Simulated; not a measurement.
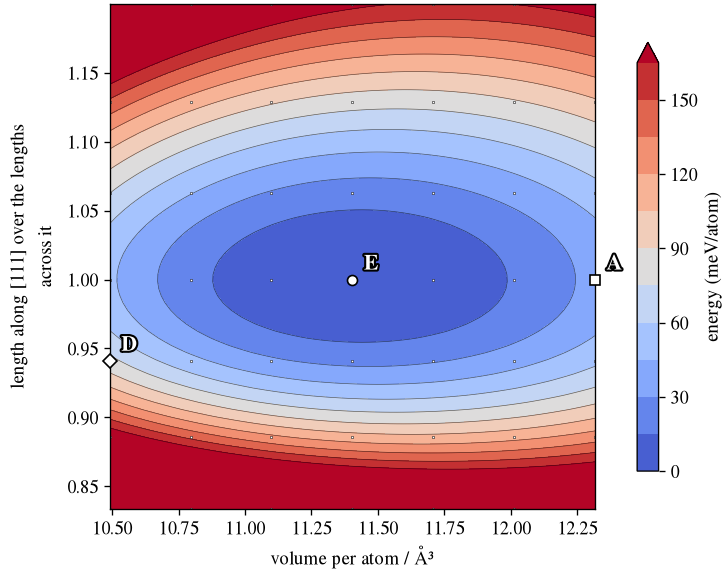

AlNi3 (Fm-3m, No. 225; 4 atoms in the cell). The energy is mapped over volume and the cell's shape. The first coordinate is: volume per atom; the second: length along [111] over the lengths across it, relative to the cubic cell. Nothing is relaxed (fractional coordinates fixed). Grid: 7 × 7 points. Points are written as (first, second). Energies are in meV/atom, from the lowest grid point. The runs have no spin polarisation; a magnetic state may lie lower. These are results of DFT PBE, scalar-relativistic, plane waves, PAW, not measurements. Settings: cutoff 520 eV, k-mesh 14×14×14, gaussian smearing 0.15 eV, no spin polarisation.

The picture shows filled contours, dots at the grid points, one colour for all values above the top of the scale, lettered points. Between grid points the surface is interpolated.

**Is D the lowest point of the computed grid?**

No. D lies 79 meV/atom above the lowest grid point, which is at (11.403 Å³, 1.000).

**Which space group has the cell at each letter?**

A: Fm-3m; D: R-3m; E: Fm-3m.

PAW datasets: the set soft_1.

Run time: the run behind this (4 atoms in its input) needed 14 min of wall time on 4 threads of Arm Neoverse N1. Launch command: `dft run input.yaml --threads 4 --pin off --max-ram 8192MiB --backend cpu --events-out ev --progress --plain --runs-dir out`. The host was shared, and the program was a development build.
